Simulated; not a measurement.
## A series of single points on AlN

System: AlN (Cm, 2 atoms in the cell).
Method: DFT r2SCAN, scalar-relativistic, plane waves, PAW, no spin polarisation.

The 8 runs differ only in the geometry, by a shift of atoms along one path in a fixed cell. The shift s is measured from run 5: Al1 moves along the Cartesian direction (0.00, −0.71, −0.71). The structure derives from a Materials Project entry.

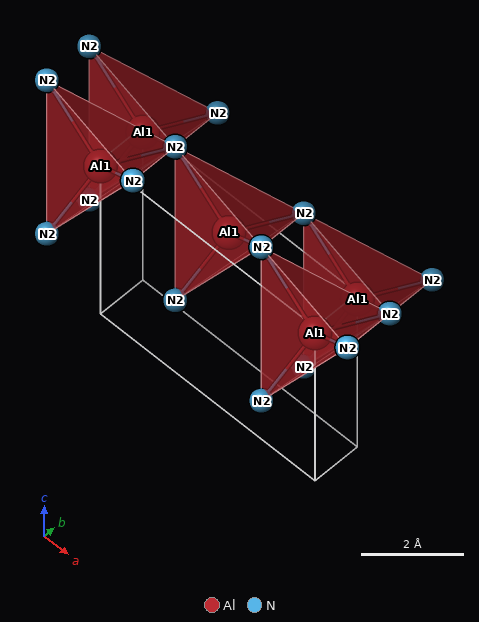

Figure 1. The structure of run 5 (polyhedral view of the cell 2 times as large as that of the calculation, set on its symmetry axes, seen slightly off an axis; polyhedra are completed across the faces of the cell; atoms are numbered from 1 in the order of the input). An atom can appear more than once, as a periodic image.

**Input of run 5**
```yaml
crystal:
  lattice:
    - [0.0, 2.1839935596, 2.1839935596]
    - [2.1839935596, 0.0, 2.1839935596]
    - [2.1839935596, 2.1839935596, 0.0]
  atoms:
    - { symbol: Al, position: [-0.036423877, 0.0, 0.0] }
    - { symbol: "N", position: [0.75, 0.75, 0.75] }
basis:
  ecutwfc: 500
kpoints:
  mp_grid: { grid: [10, 10, 10] }
hamiltonian:
  xc: r2scan
scf:
  occupations: { method: gaussian, width: 0.05 }
output:
  forces: true
  stress: true
  eigenvalues: true
```

Command:
```bash
dft run input.yaml --threads 1 --pin off --max-ram 2560MiB --backend cpu --events-out ev --progress --plain --runs-dir out
```

Lattice vectors (Å) and fractional positions of run 5:
```
   0.000000    2.183994    2.183994
   2.183994    0.000000    2.183994
   2.183994    2.183994    0.000000
Al -0.036424 -0.000000  0.000000
N   0.750000  0.750000  0.750000
```

Run 2 differs from it as follows:
```diff
-    - { symbol: Al, position: [-0.036423877, 0.0, 0.0] }
+    - { symbol: Al, position: [0.0485651694, 0.0, 0.0] }
```

**Results, with one run withheld**

| run | shift s of Al1 (Å) | free energy per atom, from the lowest run given (meV) | pressure (GPa) | gap on the mesh (eV) | force along the path (eV/Å) |
| --- | --- | --- | --- | --- | --- |
| 1 | −0.4125 | 356.80 | 12.17 | 3.18 | 5.154 |
| 2 | −0.2625 | ? | ? | ? | ? |
| 3 | −0.0750 | 0.00 | 0.44 | 3.84 | −0.563 |
| 4 | −0.0375 | 15.89 | 0.97 | 3.74 | −1.134 |
| 5 | 0.0000 | 42.63 | 1.87 | 3.64 | −1.721 |
| 6 | 0.0750 | 130.26 | 4.78 | 3.44 | −2.973 |
| 7 | 0.1125 | 192.32 | 6.83 | 3.35 | −3.653 |
| 8 | 0.1500 | 267.52 | 9.28 | 3.26 | −4.378 |

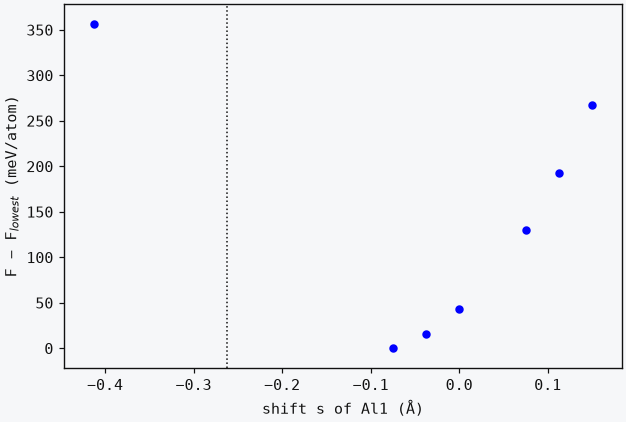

Figure 2. Free energy per atom of the runs given; the dotted line marks run 2.

Estimate the energy of run 2 from the others.

A cubic polynomial in the coordinate, fitted to the 7 runs given, misses them by at most 0.51 meV per atom. With x = s + 0.0268, it reads F = 21.935 + 642.33 x + 4119.1 x² + 525.98 x³ (meV per atom). At run 2 it gives 92.49 meV per atom, and the run itself gives 80.59. The slope of the fit gives a force −dF/ds of 2.424 eV/Å along the path (summed over the atoms that move), and the printed forces give 2.332 eV/Å. The fit has its minimum at s = −0.1060 Å. The gap on the mesh lies between 3.18 eV (run 1) and 3.84 eV (run 3); run 2 has 3.54 eV. These are gaps of this functional on this mesh, which can miss the band edges; they aren't the measured gap.

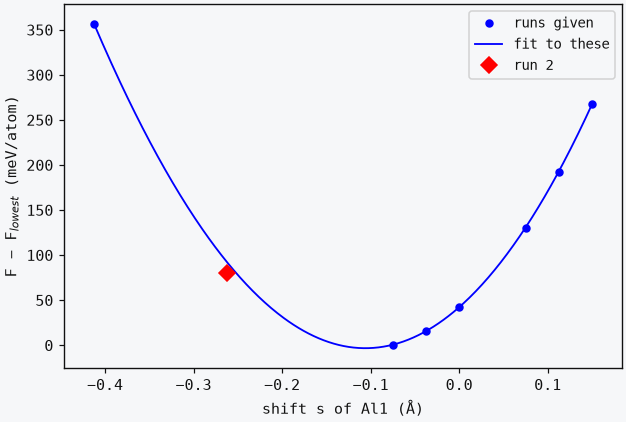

Figure 3. The fit and the withheld run.

**Output, shortened to warnings, some set-up lines, iterations and results (run 2)**
```
Basis set: ecut = 500 eV, 531 PW (Γ), exchange–correlation on 96×96×96 points (64 copies of the dense FFT grid, shifted against one another)
Symmetry: 2 space group operations
k-points: 282 of 1000 (time reversal used)
Initial density: superposition of atomic densities (neutral atoms: chi_scale 0, normalization atom), corrected by the library's trained network
[...]
SCF iter   1: F=—  HF=-928.196063 eV  |F-HF|=—  |Δ(HF+E_count)|=         —  Δρ=7.03e-3  dr2=1.11e-2  dr2_τ=1.61e-1  ethr=1.77e-3  ⟨swp⟩=4.9  Hψ=16927  notcnv=0
SCF iter   2: F=—  HF=-928.265622 eV  |F-HF|=—  |Δ(HF+E_count)|=   6.96e-2  Δρ=4.62e-3  dr2=1.92e-3  dr2_τ=2.11e-4  ethr=1.39e-4  ⟨swp⟩=2.1  Hψ=6803  notcnv=0
SCF iter   3: F=—  HF=-928.265477 eV  |F-HF|=—  |Δ(HF+E_count)|=   1.45e-4  Δρ=1.11e-3  dr2=1.66e-4  dr2_τ=3.65e-5  ethr=2.40e-5  ⟨swp⟩=1.1  Hψ=2272  notcnv=0
SCF iter   4: F=—  HF=-928.265455 eV  |F-HF|=—  |Δ(HF+E_count)|=   2.18e-5  Δρ=2.16e-4  dr2=1.06e-5  dr2_τ=5.94e-7  ethr=2.07e-6  ⟨swp⟩=2.1  Hψ=3395  notcnv=0
SCF iter   5: F=—  HF=-928.265452 eV  |F-HF|=—  |Δ(HF+E_count)|=   2.72e-6  Δρ=4.75e-5  dr2=5.37e-7  dr2_τ=4.33e-8  ethr=1.33e-7  ⟨swp⟩=2.6  Hψ=3280  notcnv=0
SCF iter   6: F=-928.265452 eV  HF=-928.265452 eV  |F-HF|=2.50e-8  |Δ(HF+E_count)|=   3.15e-8  Δρ=1.59e-5  dr2=6.13e-8  dr2_τ=1.06e-9  ethr=1.25e-9  ⟨swp⟩=5.0  Hψ=11339  …
SCF 1 converged in 6 iterations: F = -928.265452 eV  dr2 = 6.13e-8
SCF converged after 6 iterations
Free energy (F): -928.265452 eV
Harris-Foulkes:  -928.265452 eV  (|F-HF|=2.50e-8)
Internal energy: -928.265452 eV  (E = F + TS)
E sigma→0 (E₀):  -928.265452 eV
Fermi energy:    8.857549 eV
--- Per-component energies (eV) ---
  E_band       = 11.448230
  E_kinetic    = 160.796462
  E_local      = -224.415036  (includes V_loc(G=0)·N_el)
  E_nonlocal   = 54.524414
  E_hartree    = 78.480680
  E_xc         = -98.882711
  E_vxc        = -119.189545  (∫ρ·V_xc dr)
  E_paw        = -602.566259  (= ΣΔE_a)
  E_vpaw       = -23.626487  (= ΣTr[D̂ρ^β])
  E_aug_tail   = 0.000016  (compensation charges beyond the density's cutoff)
  E_vtau       = 6.400905  (kinetic-family band-sum trace: ∫τ·v_τ [+ j·A + Jᵃ·Aᵃ] dr)
  E_ewald      = -296.113347
  E_core_change = -0.089673  (= ΣΔE_core)
  E_smearing   = -0.000000  (= −TS)
  E_closure    = 0.000000  (closes the sum)
  Σ components = -928.265452   (vs F -928.265452, Δ=0.00e0)
--- Forces (eV/Å), atoms counted from 1 ---
  atom   1  Al     0.70243923    -1.64864794    -1.64864794
  atom   2  N     -0.70243305     1.64870205     1.64870205
  max |Σ_I F_I| component: 5.41e-5 eV/Å
--- Stress (GPa, compression-positive) ---
        4.709382      -7.572265      -7.572265
       -7.572779       2.347346       3.273750
       -7.572779       3.273750       2.347346
  P = ⅓ Tr σ = 3.1347 GPa (31.347 kbar)
```

Run times: 7 timed runs behind this (r2SCAN single point; inputs of 2 atoms) took 8.8 to 9 s of wall time each (median 8.8 s), on one thread of Arm Neoverse V2. The hosts were shared, so the times are rough. The program was a development build.
